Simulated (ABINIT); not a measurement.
**MoN₂: band-structure run (part 4 of 4)**

The same run, continued: MoN₂ (C2/m, 6 atoms in the cell); Kohn-Sham DFT of a periodic cell, PBE, JTH PAW PBE v2.0, no spin polarisation (ABINIT 10.8.3); cutoff 707.5 eV, 8×8×7 k-mesh, fermi-dirac of 0.05 eV. The structure derives from a Materials Project entry.

Geometry of the input (Å; fractional positions):
```
5.3647  -1.8690  0.0000
5.3647  1.8690  0.0000
-1.5858  0.0000  3.8732
Mo 0.6168  0.6168  0.3078
Mo 0.3832  0.3832  0.6922
N  0.5850  0.5850  0.8449
N  0.4150  0.4150  0.1551
N  0.8334  0.8334  0.5565
N  0.1666  0.1666  0.4435
```

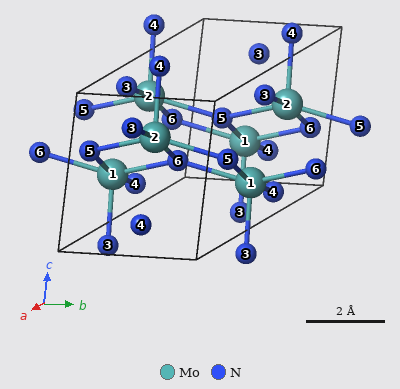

Fig. 1: The structure as given in the input (ball-and-stick view of the cell 2 times as large as that of the calculation, set on its symmetry axes, seen slightly off an axis; bonded neighbours outside the cell are drawn too; atoms are numbered from 1 in the order of the input).

## Results in brief

| quantity | value |
| --- | --- |
| outcome | converged |
| space group (tolerance 0.01 Å) | C2/m (12) |
| electrons treated | 48 |
| free energy | −4837.8928 eV |
| Fermi energy of the self-consistent step | 6.329 eV |
| gap on the k-point mesh | none (metallic) |
| pressure | −3.53 GPa |
| largest force (length of the vector) | 0.337 eV/Å |
| hardware | 4 threads of Intel Xeon (Granite Rapids), 32 GiB of memory available, shared host |
| wall time | 3.6 min (CPU time 14 min) |
| peak memory | 1 GiB |
